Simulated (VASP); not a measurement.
# A series of single points on TiSi₂

System: TiSi₂ (6 atoms in the cell).
Method: Kohn-Sham DFT of a periodic cell, PBEsol, VASP PAW PBE potentials, recommended, no spin polarisation (VASP 6.6.1).

The 7 runs differ only in the geometry, by an even scaling of the cell at fixed fractional positions. The structure derives from a Materials Project entry.

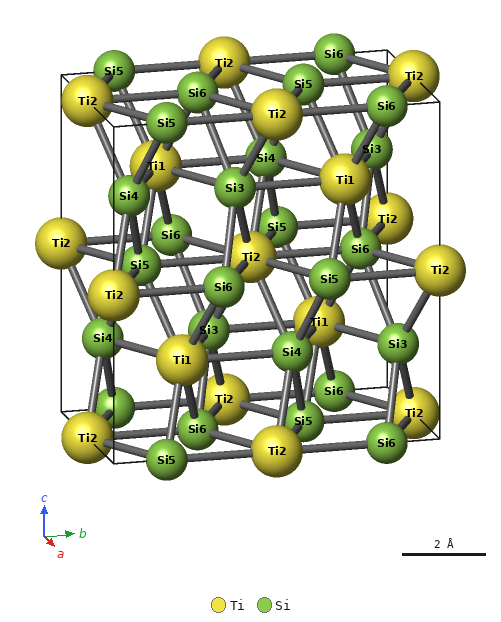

Figure 1. The structure of run 4 (ball-and-stick view of the cell 4 times as large as that of the calculation, set on its symmetry axes, seen slightly off an axis; atoms are numbered from 1 in the order of the input). An atom can appear more than once, as a periodic image.

**INCAR of run 4**
```
SYSTEM = TiSi2
PREC = Accurate ; ENCUT = 520
EDIFF = 1E-7 ; ISMEAR = -1
SIGMA = 0.05 ; LREAL = .False.
LASPH = .True. ; NELM = 60
ALGO = Normal ; ISIF = 2
LWAVE = .False. ; LCHARG = .True.
GGA = PS ; LVHAR = .True.
NBANDS = 29 ; KPAR = 2
```

**KPOINTS of run 4**
```
Automatic mesh
0
Gamma
  7 7 7
  0 0 0
```

**POSCAR of run 4**
```
TiSi2
1.0
    0.0000000000      4.1175163063      4.2628978354
    2.3895119538      0.0000000000      4.2628978354
    2.3895119538      4.1175163063      0.0000000000
Ti Si
2 4
Direct
    0.7500000000      0.7500000000      0.7500000000
    0.5000000000      0.5000000000      0.5000000000
    0.4125656100      0.0874343900      0.4125656100
    0.0874343900      0.4125656100      0.0874343900
    0.1625656100      0.8374343900      0.1625656100
    0.8374343900      0.1625656100      0.8374343900
```

Command:
```bash
cat potpaw_PBE.64/Ti_sv/POTCAR potpaw_PBE.64/Si/POTCAR > POTCAR
mpirun -np 2 vasp_std > vasp.out
```

Lattice vectors (Å) and fractional positions of run 4:
```
   0.000000    4.117516    4.262898
   2.389512    0.000000    4.262898
   2.389512    4.117516    0.000000
Ti  0.750000  0.750000  0.750000
Ti  0.500000  0.500000  0.500000
Si  0.412566  0.087434  0.412566
Si  0.087434  0.412566  0.087434
Si  0.162566  0.837434  0.162566
Si  0.837434  0.162566  0.837434
```

Run 5 has the same physical settings and fractional positions; its lattice vectors (Å) are:
```
   0.000000    4.144785    4.291130
   2.405337    0.000000    4.291130
   2.405337    4.144785    0.000000
```

**Results, with one run withheld**

```csv
run,volume per atom (Å³),"free energy per atom, from the lowest run given (meV)",pressure (GPa)
1,13.142,16.75,8.52
2,13.421,5.21,4.70
3,13.701,0.00,1.26
4,13.981,0.48,−1.83
5,14.260,?,?
6,14.540,16.27,−7.10
7,14.820,30.59,−9.33
```

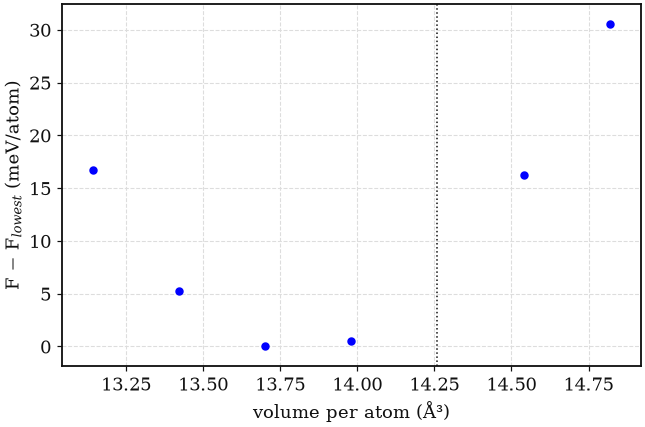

Figure 2. Free energy per atom of the runs given; the dotted line marks run 5.

Estimate the energy of run 5 from the others.

A cubic polynomial in V^(−2/3) (the Birch–Murnaghan form), fitted to the 6 runs given, misses them by at most 0.01 meV per atom. With x = V^(−2/3) − 0.17287 Å⁻², it reads F = −0.12653 − 813.32 x + 4.9429e+05 x² + 5.195e+05 x³ (meV per atom). At run 5 it gives 6.07 meV per atom, and the run itself gives 6.08. The slope of the fit gives a pressure −dF/dV of −4.57 GPa there, and the run prints −4.60 GPa. The fit has its minimum at 13.814 Å³ per atom, where V d²F/dV² gives 154 GPa. Cell shape and fractional positions are held, so this is the stiffness under even scaling; the relaxed bulk modulus wasn't computed.

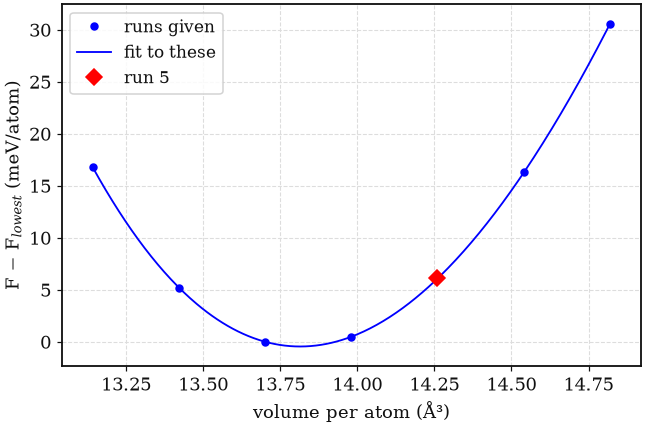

Figure 3. The fit and the withheld run.

**OSZICAR and lines of OUTCAR (run 5)**
```
N       E                     dE             d eps       ncg     rms          rms(c)
DAV:   1     0.384180229343E+03    0.38418E+03   -0.18754E+04  3712   0.146E+03
DAV:   2    -0.187927369427E+01   -0.38606E+03   -0.37561E+03  3747   0.426E+02
DAV:   3    -0.439700002281E+02   -0.42091E+02   -0.41220E+02  6247   0.118E+02
DAV:   4    -0.473164497545E+02   -0.33464E+01   -0.33280E+01  5304   0.296E+01
DAV:   5    -0.475135782561E+02   -0.19713E+00   -0.19706E+00  5643   0.612E+00    0.187E+01
DAV:   6    -0.444122997366E+02    0.31013E+01   -0.35194E+01  5304   0.415E+01    0.719E+00
DAV:   7    -0.437406600993E+02    0.67164E+00   -0.71497E+00  5052   0.195E+01    0.522E+00
DAV:   8    -0.436556233068E+02    0.85037E-01   -0.93698E-01  5047   0.749E+00    0.144E+00
DAV:   9    -0.436350632829E+02    0.20560E-01   -0.17706E-01  5119   0.350E+00    0.514E-01
DAV:  10    -0.436360286705E+02   -0.96539E-03   -0.70645E-03  4922   0.626E-01    0.273E-01
DAV:  11    -0.436357603587E+02    0.26831E-03   -0.75246E-03  5431   0.648E-01    0.176E-01
DAV:  12    -0.436355478555E+02    0.21250E-03   -0.16099E-03  5177   0.317E-01    0.171E-02
DAV:  13    -0.436355486418E+02   -0.78632E-06   -0.38231E-05  4738   0.543E-02    0.161E-02
DAV:  14    -0.436355480605E+02    0.58132E-06   -0.34081E-06  4965   0.154E-02    0.428E-03
DAV:  15    -0.436355478560E+02    0.20444E-06   -0.11999E-06  5284   0.774E-03    0.595E-04
DAV:  16    -0.436355478763E+02   -0.20220E-07   -0.36336E-08  2841   0.138E-03
   1 F= -.43635548E+02 E0= -.43625199E+02  d E =-.206972E-01
[... from OUTCAR:]
  free energy    TOTEN  =       -43.63554788 eV
  energy without entropy =      -43.61485066  energy(sigma->0) =      -43.62519927
 E-fermi :   9.8591     XC(G=0): -11.7348     alpha+bet :-17.7790
  free  energy   TOTEN  =       -43.6355478763 eV
  energy  without entropy=      -43.6148506560  energy(sigma->0) =      -43.62519927
```

Wall times with 6 atoms in the input: PBEsol equation of state (6 runs), 53 to 58 s each; PBEsol single point, 56 s. They ran on 2 MPI ranks of Intel Xeon 6975P-C (Granite Rapids). The times give a sense of scale, and aren't a controlled comparison. The hosts were shared, so the times are rough.
